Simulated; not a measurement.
## What a change does: single-point calculation on TaN

System: TaN (I4/mmm, 2 atoms in the cell).
Method of run A: DFT PBEsol, scalar-relativistic, plane waves, PAW, no spin polarisation.

The structure derives from an entry of the Crystallography Open Database. Text and figures count atoms from 1; the logs count them from 0 in places.

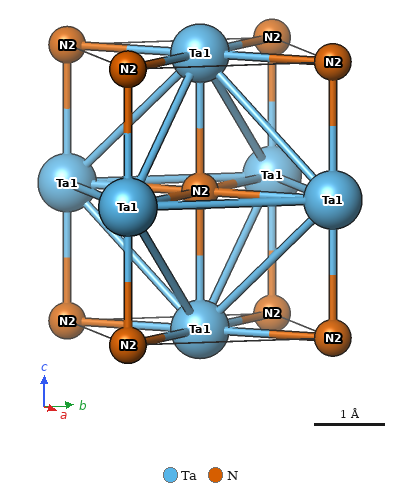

Fig. 1: The input geometry (ball-and-stick view of the cell 2 times as large as that of the calculation, set on its symmetry axes, seen slightly off an axis; atoms are numbered from 1 in the order of the input). Near neighbours in the crystal (not all of them lie inside the picture): Ta has 6 N at 2.00 to 2.18 Å and 12 Ta at 2.96 to 3.08 Å; N has 6 Ta at 2.00 to 2.18 Å.

### Input file, run A
```yaml
crystal:
  lattice:
    - [0.0, 2.179, 2.00468]
    - [2.179, 0.0, 2.00468]
    - [2.179, 2.179, 0.0]
  atoms:
    - { symbol: Ta, position: [0.5, 0.5, 0.5] }
    - { symbol: "N", position: [0.0, 0.0, 0.0] }
basis:
  ecutwfc: 420
kpoints:
  mp_grid: { grid: [18, 18, 18] }
hamiltonian:
  xc: pbesol
scf:
  occupations: { method: gaussian, width: 0.15 }
output:
  forces: true
  stress: true
  eigenvalues: true
```

Launched with:
```bash
dft run input.yaml --threads 1 --pin off --max-ram 1228MiB --backend cpu --events-out ev --progress --plain --runs-dir out
```

Hardware: 1 thread of an Arm (aarch64) CPU, shared host.

### Output, shortened to warnings, some set-up lines, iterations and results (run A)
```
Basis set: ecut = 420 eV, 371 PW (Γ), exchange–correlation on 40×40×48 points (8 copies of the dense FFT grid, shifted against one another)
Symmetry: 16 space group operations
k-points: 480 of 5832
Initial density: superposition of atomic densities (neutral atoms: chi_scale 0, normalization atom), corrected by the library's trained network
[...]
SCF iter   1: F=—  HF=-10186.550695 eV  |F-HF|=—  |Δ(HF+E_count)|=         —  Δρ=1.57e-2  dr2=4.35e-2  ethr=1.77e-3  ⟨swp⟩=5.2  Hψ=73590  notcnv=0  defer=242
SCF iter   2: F=—  HF=-10186.544495 eV  |F-HF|=—  |Δ(HF+E_count)|=   6.20e-3  Δρ=1.02e-2  dr2=2.04e-2  ethr=2.41e-4  ⟨swp⟩=1.0  Hψ=12000  notcnv=0  defer=244
SCF iter   3: F=—  HF=-10186.539222 eV  |F-HF|=—  |Δ(HF+E_count)|=   5.27e-3  Δρ=9.50e-4  dr2=9.91e-5  ethr=1.13e-4  ⟨swp⟩=2.1  Hψ=8617  notcnv=0  defer=244
SCF iter   4: F=—  HF=-10186.539164 eV  |F-HF|=—  |Δ(HF+E_count)|=   5.78e-5  Δρ=9.18e-5  dr2=1.57e-6  ethr=5.51e-7  ⟨swp⟩=1.9  Hψ=8917  notcnv=0  defer=245
SCF iter   5: F=-10186.539164 eV  HF=-10186.539164 eV  |F-HF|=1.87e-9  |Δ(HF+E_count)|=   4.62e-7  Δρ=1.39e-5  dr2=9.70e-9  ethr=8.71e-9  ⟨swp⟩=2.3  Hψ=10709  notcnv=0  …
SCF iter   6: F=-10186.539164 eV  HF=-10186.539164 eV  |F-HF|=1.07e-10  |Δ(HF+E_count)|=  1.96e-10  Δρ=2.11e-6  dr2=1.60e-10  ethr=5.39e-11  ⟨swp⟩=6.0  Hψ=36648  notcnv=0
SCF 1 converged in 6 iterations: F = -10186.539164 eV  dr2 = 1.60e-10
SCF converged after 6 iterations
Free energy (F): -10186.539164 eV
Harris-Foulkes:  -10186.539164 eV  (|F-HF|=1.07e-10)
Internal energy: -10186.530822 eV  (E = F + TS)
E sigma→0 (E₀):  -10186.534993 eV
Entropy (-TS):   -0.008342 eV (-4.171 meV/atom)
Fermi energy:    24.216489 eV
--- Per-component energies (eV) ---
  E_band       = -2.530299
  E_kinetic    = 510.780088
  E_local      = -516.153879  (includes V_loc(G=0)·N_el)
  E_nonlocal   = 65.071464
  E_hartree    = 180.255002
  E_xc         = -281.014659
  E_vxc        = -285.728695  (∫ρ·V_xc dr)
  E_paw        = -8397.147358  (= ΣΔE_a)
  E_vpaw       = -137.009368  (= ΣTr[D̂ρ^β])
  E_aug_tail   = 0.000224  (compensation charges beyond the density's cutoff)
  E_ewald      = -1748.563450
  E_core_change = 0.241745  (= ΣΔE_core)
  E_smearing   = -0.008342  (= −TS)
  E_closure    = 0.000000  (closes the sum)
  Σ components = -10186.539164   (vs F -10186.539164, Δ=0.00e0)
--- Forces (eV/Å), atoms counted from 1 ---
  atom   1  Ta     0.00000000     0.00000000    -0.00000000
  atom   2  N     -0.00000000     0.00000000     0.00000000
  max |Σ_I F_I| component: 2.45e-29 eV/Å
--- Stress (GPa, compression-positive) ---
       19.565063       0.000000       0.000000
        0.000000      19.565063       0.000000
        0.000000       0.000000     111.001859
  P = ⅓ Tr σ = 50.0440 GPa (500.440 kbar)
```

For run B the input was changed thus:
```diff
+  ecutrho_ratio: 2
+  max_iter: 50
```

Predict how the results change.

The free energy of run B is 0.41 meV per atom lower, which comes mainly from the change of cutoff or grids; a solver setting shouldn't move a converged energy. The number of SCF iterations is the same.

### Output, shortened to warnings, some set-up lines, iterations and results (run B)
```
Warning: basis.ecutrho_ratio = 2 (ecutrho = 840 eV) is below the records' recommended 1680 eV
Basis set: ecut = 420 eV, 371 PW (Γ), exchange–correlation on 32×32×36 points (8 copies of the dense FFT grid, shifted against one another)
Symmetry: 16 space group operations
k-points: 480 of 5832
Initial density: superposition of atomic densities (neutral atoms: chi_scale 0, normalization atom), corrected by the library's trained network
[...]
SCF iter   1: F=—  HF=-10186.551480 eV  |F-HF|=—  |Δ(HF+E_count)|=         —  Δρ=1.57e-2  dr2=4.34e-2  ethr=1.77e-3  ⟨swp⟩=5.2  Hψ=73619  notcnv=0  defer=242
SCF iter   2: F=—  HF=-10186.545288 eV  |F-HF|=—  |Δ(HF+E_count)|=   6.19e-3  Δρ=1.02e-2  dr2=2.04e-2  ethr=2.41e-4  ⟨swp⟩=1.0  Hψ=12000  notcnv=0  defer=244
SCF iter   3: F=—  HF=-10186.540020 eV  |F-HF|=—  |Δ(HF+E_count)|=   5.27e-3  Δρ=9.48e-4  dr2=9.89e-5  ethr=1.13e-4  ⟨swp⟩=2.1  Hψ=8617  notcnv=0  defer=244
SCF iter   4: F=—  HF=-10186.539987 eV  |F-HF|=—  |Δ(HF+E_count)|=   3.23e-5  Δρ=9.01e-5  dr2=1.51e-6  ethr=5.49e-7  ⟨swp⟩=1.9  Hψ=8885  notcnv=0  defer=245
SCF iter   5: F=-10186.539987 eV  HF=-10186.539987 eV  |F-HF|=2.08e-9  |Δ(HF+E_count)|=   4.36e-7  Δρ=1.36e-5  dr2=9.66e-9  ethr=8.37e-9  ⟨swp⟩=2.3  Hψ=10733  notcnv=0  …
SCF iter   6: F=-10186.539987 eV  HF=-10186.539987 eV  |F-HF|=1.02e-10  |Δ(HF+E_count)|=  1.27e-11  Δρ=2.04e-6  dr2=1.57e-10  ethr=5.36e-11  ⟨swp⟩=6.0  Hψ=36571  notcnv=0
SCF 1 converged in 6 iterations: F = -10186.539987 eV  dr2 = 1.57e-10
SCF converged after 6 iterations
Free energy (F): -10186.539987 eV
Harris-Foulkes:  -10186.539987 eV  (|F-HF|=1.02e-10)
Internal energy: -10186.531645 eV  (E = F + TS)
E sigma→0 (E₀):  -10186.535816 eV
Entropy (-TS):   -0.008342 eV (-4.171 meV/atom)
Fermi energy:    24.216487 eV
--- Per-component energies (eV) ---
  E_band       = -2.530087
  E_kinetic    = 510.780152
  E_local      = -516.164484  (includes V_loc(G=0)·N_el)
  E_nonlocal   = 65.073712
  E_hartree    = 180.256226
  E_xc         = -281.014245
  E_vxc        = -285.728200  (∫ρ·V_xc dr)
  E_paw        = -8397.147691  (= ΣΔE_a)
  E_vpaw       = -137.009970  (= ΣTr[D̂ρ^β])
  E_aug_tail   = 0.006388  (compensation charges beyond the density's cutoff)
  E_ewald      = -1748.563450
  E_core_change = 0.241745  (= ΣΔE_core)
  E_smearing   = -0.008342  (= −TS)
  E_closure    = 0.000000  (closes the sum)
  Σ components = -10186.539987   (vs F -10186.539987, Δ=0.00e0)
--- Forces (eV/Å), atoms counted from 1 ---
  atom   1  Ta     0.00000000     0.00000000    -0.00000000
  atom   2  N      0.00000000    -0.00000000     0.00000000
  max |Σ_I F_I| component: 2.07e-25 eV/Å
--- Stress (GPa, compression-positive) ---
       19.685899       0.000000       0.000000
        0.000000      19.685899       0.000000
        0.000000       0.000000     111.135481
  P = ⅓ Tr σ = 50.1691 GPa (501.691 kbar)
settings of this run that can trade accuracy for cost: basis.ecutrho_ratio < 4. Do not mix this run's numbers with those of runs without the same settings; the input reference describes each key
```

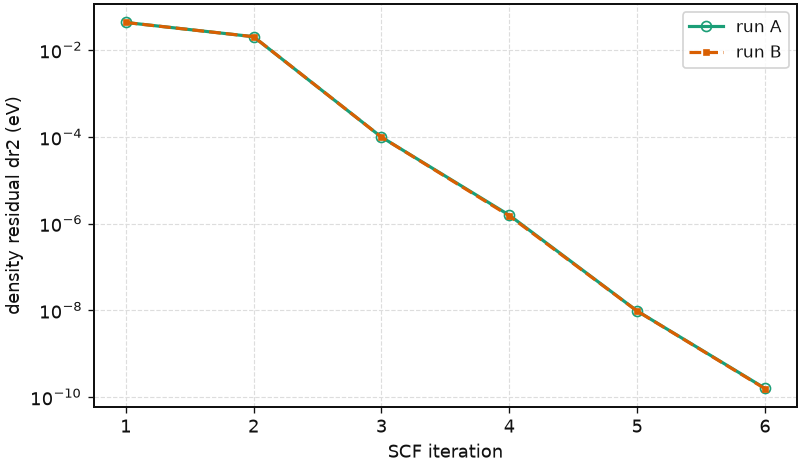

Fig. 2: Convergence of the two runs: density residual dr2 against the SCF iteration. Run A takes 6 iterations in all, and run B takes 6.

### The two runs side by side

| quantity | run A | run B |
| --- | --- | --- |
| outcome | converged | converged |
| free energy per atom (eV) | −5093.2696 | −5093.2700 |
| energy per atom, smearing taken to zero (eV) | −5093.2675 | −5093.2679 |
| gap on the mesh (eV) | 0.00 | 0.00 |
| pressure (GPa) | 50.04 | 50.17 |
| largest force (eV/Å) | 0.000 | 0.000 |
| SCF iterations | 6 | 6 |
| irreducible k-points | 480 | 480 |
| plane waves at Γ | 371 | 371 |
| wall time (shared host) | 18 s | 28 s |

For run A: Spin–orbit coupling is left out, which matters for Ta. For run B: This input holds a deliberate fault: a density cutoff below the usual four times the waves' (`basis.ecutrho_ratio`). It hardly changed the energy here: the run converged to that of the sound run within 1 meV per atom. Warnings: the cutoff is below the recommended one.
